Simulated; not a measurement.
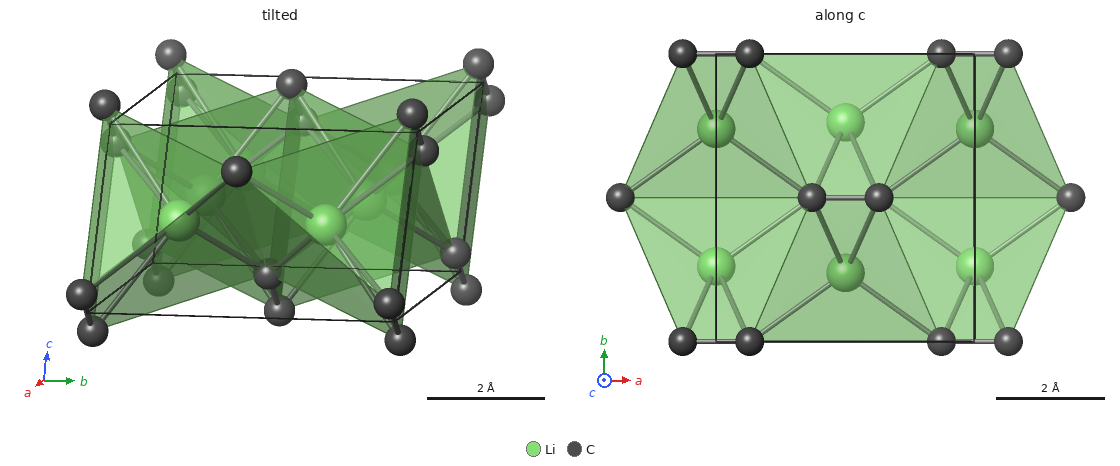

Drawn in the polyhedral manner and seen slightly off an axis and along the c axis. The conventional unit cell is drawn as a box. Some neighbours outside the box are added.

LiC, space group C2/m (No. 12), a = 5.864 Å, b = 5.358 Å, c = 3.612 Å, α = 90.00°, β = 124.77°, γ = 90.00°. Starting structure: a structure listed in the Materials Project. The cell was then strained or its atoms displaced on purpose. A calculation with the program used it as input.

This one geometry was computed with an electronic-structure code (DFT, plane waves, PAW) at three levels of theory: r2SCAN, HSE06 and PBE. It was relaxed with r2SCAN and then strained.

> Which level gives the highest pressure at this volume, and what does that say about its equilibrium volume?

Highest: PBE (1.2 GPa), which points to the largest equilibrium volume. Lowest, with the smallest volume: HSE06 (-0.6 GPa). Levels within 0.5 GPa of each other can't be told apart.

> How does the band gap change with the level of theory?

PBE: a gap of 3.33 eV, indirect; r2SCAN: a gap of 3.76 eV, indirect; HSE06: a gap of 4.72 eV, direct.

> Collect the results in a table.

| level | cutoff (eV) | k-mesh of the run's cell | gap (eV) | pressure (GPa) |
| --- | --- | --- | --- | --- |
| r2SCAN | 500 | 8×8×8 | 3.76 | 0.0 |
| HSE06 | 420 | 6×6×6 | 4.72 | -0.6 |
| PBE | 420 | 8×8×8 | 3.33 | 1.2 |

Gaps are taken on the k-mesh, the band path or extra points of each run.

Wall time of the runs with 4 atoms in the input: PBE single point, 1.6 s; r2SCAN single point, 4 s; HSE06 single point, 41 s. They ran on 4 threads of Arm Neoverse V2. Launch command: `dft run input.yaml --threads 4 --pin off --max-ram 4608MiB --backend cpu --events-out ev --progress --plain --runs-dir out`. The times give a sense of scale, and aren't a controlled comparison. The hosts were shared with other jobs. The program was a development build.
